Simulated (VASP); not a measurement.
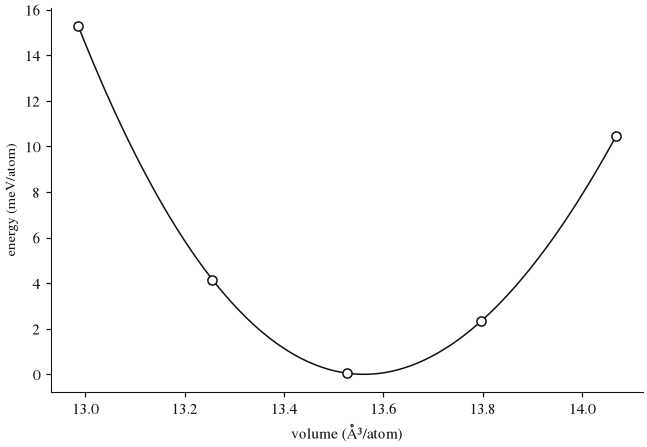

The figure shows the energy against volume.

Calculation (VASP 6.6.1): plane-wave DFT, no spin polarisation; energies at scaled volumes of the given cell, shape and fractions fixed, counted from the fit's minimum, third-order Birch-Murnaghan fit. Level: LDA.

Question: For which of these solids was it computed?
A. CO₂, I-42d (No. 122)
B. SiO₂, P6_422 (No. 181)
C. Pb, Im-3m (No. 229)

Answer: B, SiO₂: energy from 0.05 meV/atom to 15.29 meV/atom, V0 13.56 Å³/atom, B0 187 GPa. The others give: Pb, energy from 0.00 meV/atom to 8.45 meV/atom, V0 29.19 Å³/atom, B0 53.3 GPa; CO₂, energy from 0.11 meV/atom to 14.22 meV/atom, V0 7.406 Å³/atom, B0 296 GPa.

For CO₂, limits of the calculation: the atomic fractions, and in a volume scan the shape, are frozen while scaling, which makes layered, chain and framework solids too stiff.

For Pb, limits of the calculation: spin-orbit coupling left out, heavy elements.

For SiO₂, limits of the calculation: the atomic fractions, and in a volume scan the shape, are frozen while scaling, which makes layered, chain and framework solids too stiff.

Time and hardware: 18 timed runs behind this (LDA equation of state) took 5.8 s to 5.6 min of wall time each (median 56 s), on 1 to 4 MPI ranks of AMD EPYC 7R13 (Zen 3) or Intel Xeon Platinum 8375C (Ice Lake). Launch command of the longest: `mpirun -np 4 vasp_std > vasp.out`. The hosts were shared with other jobs, which can slow a run.
